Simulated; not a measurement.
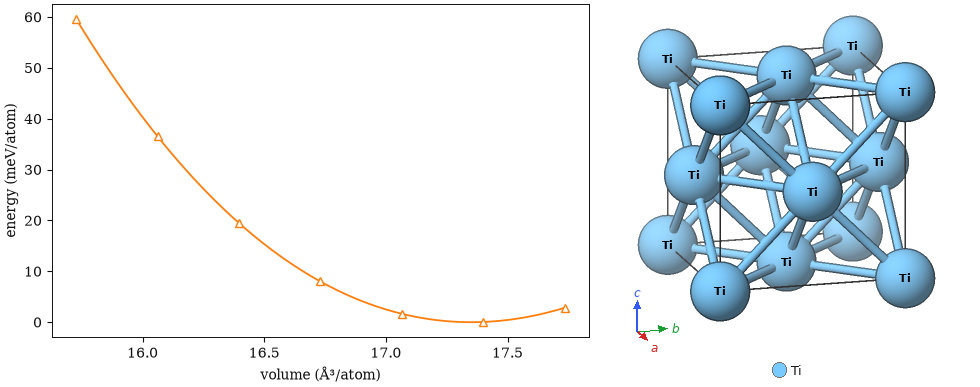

The plot gives the computed energy against volume for Ti, space group Fm-3m (No. 225). The conventional cell is drawn beside the plot.

Starting cell:
```xyz
1
Lattice="0.0000 2.0300 2.0300 2.0300 0.0000 2.0300 2.0300 2.0300 0.0000" Properties=species:S:1:pos:R:3 pbc="T T T"
Ti    0.0000    0.0000    0.0000
```

Calculation: plane-wave DFT, no spin polarisation; energies at scaled volumes of the given cell, shape and fractions fixed, counted from the fit's minimum, third-order Birch-Murnaghan fit. Level: r2SCAN.

| setting | value |
| --- | --- |
| k mesh | 11×11×11 |
| occupations | Fermi–Dirac |
| smearing width | 0.05 eV |
| potentials | built-in PAW |
| wave cutoff | 500 eV |
| density cutoff | 2000 eV |

This calculation gives: equilibrium volume 17.35 Å³/atom and bulk modulus 110 GPa.

Now the level changes from r2SCAN to PBE0. The second calculation uses wave cutoff 420.0 eV and k mesh 6×6×6. Predict the effect.

The equilibrium volume falls from 17.35 to 17.22 Å³/atom (−0.7 %) and the bulk modulus rises from 110 to 128 GPa (+16 %).

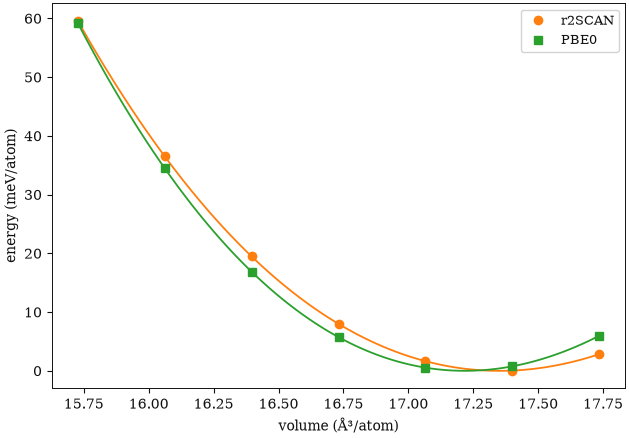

The two results together.

For PBE0, limits of the calculation: coarse k mesh.

V0 and the bulk modulus come from third-order Birch–Murnaghan fits.

Wall-clock times: r2SCAN single point (7 runs), 1.2 to 1.7 s each; r2SCAN equation of state, 10 s; PBE0 single point (7 runs), 10 to 13 s each; PBE0 equation of state, 77 s. They ran on 2 threads of AMD EPYC 7R43 (Zen 3). The times give a sense of scale, and aren't a controlled comparison. The hosts were shared, so the times are rough. The program was a development build.
